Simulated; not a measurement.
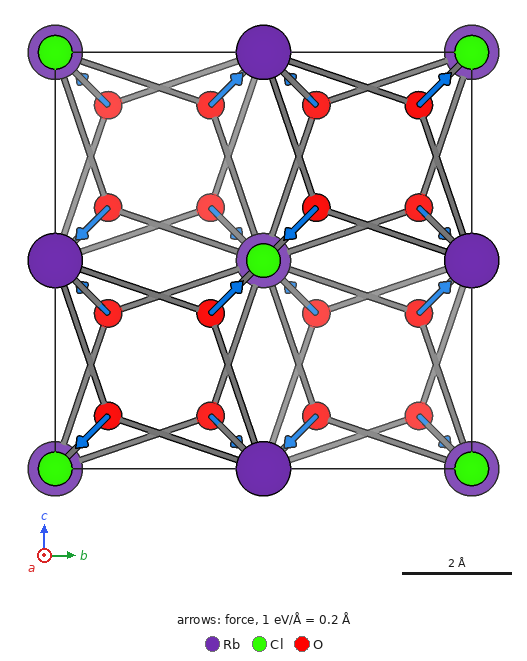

Starting geometry of solid RbClO4 (set up in F-43m) (coarse preliminary run) with the computed forces as blue arrows. The picture is a ball-and-stick view of the conventional cell (4 times the calculation's cell), seen along the a axis. Lengths and directions refer to the drawn axes.

All numbers below come from DFT r2SCAN, scalar-relativistic, plane waves, PAW.

Input
```yaml
crystal:
  lattice:
    - [0.0, 3.825, 3.825]
    - [3.825, 0.0, 3.825]
    - [3.825, 3.825, 0.0]
  atoms:
    - { symbol: Rb, position: [0.5, 0.5, 0.5] }
    - { symbol: Cl, position: [0.0, 0.0, 0.0] }
    - { symbol: O, position: [0.127, 0.127, 0.127] }
    - { symbol: O, position: [0.619, 0.127, 0.127] }
    - { symbol: O, position: [0.127, 0.127, 0.619] }
    - { symbol: O, position: [0.127, 0.619, 0.127] }
basis:
  ecutwfc: 500
kpoints:
  mp_grid: { grid: [4, 4, 4] }
hamiltonian:
  xc: r2scan
scf:
  occupations: { method: gaussian, width: 0.1 }
output:
  forces: true
  stress: true
  eigenvalues: true
relax:
  adjacent_minimum: "off"
  f_tol: 0.05
  max_steps: 80
  cell: { stress_tol: 0.5 }
```

Run as
```bash
dft run input.yaml --threads 1 --pin off --max-ram 2560MiB --backend cpu --events-out ev --progress --plain --runs-dir out
```

Question: What follows when this structure is relaxed?

Answer: It isn't relaxed: the largest force vector, on O atoms, is 5.30 eV/Å. The atoms end up moving mostly along the starting forces (cosine between the two patterns 1.00). The energy falls by 3.272 eV per cell of the calculation in 6 accepted moves (7 points after the start). Largest force component: 3.1 eV/Å at the start, 0.00027 eV/Å at the end. The pressure goes from −14.93 to 0.01 GPa. At 1 point the geometry stayed and the basis and grid were re-selected for the new cell (energy shift of 0.7 meV per cell of the calculation at most each time). The largest moves relative to the cell, 0.22 Å, are those of O3, O4, O5 and O6. O3 goes along [−1 1 −1]. Rb and Cl stay in place. Cell: a = b = c 7.650 → 7.612 Å (−0.5 %). Volume −1.5 %. Near-neighbour distances that change, for instance: Cl2–O3 1.683 → 1.451 Å, Rb1–O3 3.167 → 3.196 Å. Bond angles that change, for instance: Rb1–O4–Cl2 99.6° → 103.5°, Rb1–O4–Rb1 117.3° → 114.7°. The space group stays F-43m (No. 216). Cost: 51 s on 1 thread of Intel(R) Xeon(R) Platinum 8488C (Sapphire Rapids), with other jobs on the host, peak memory 0.63 GiB.
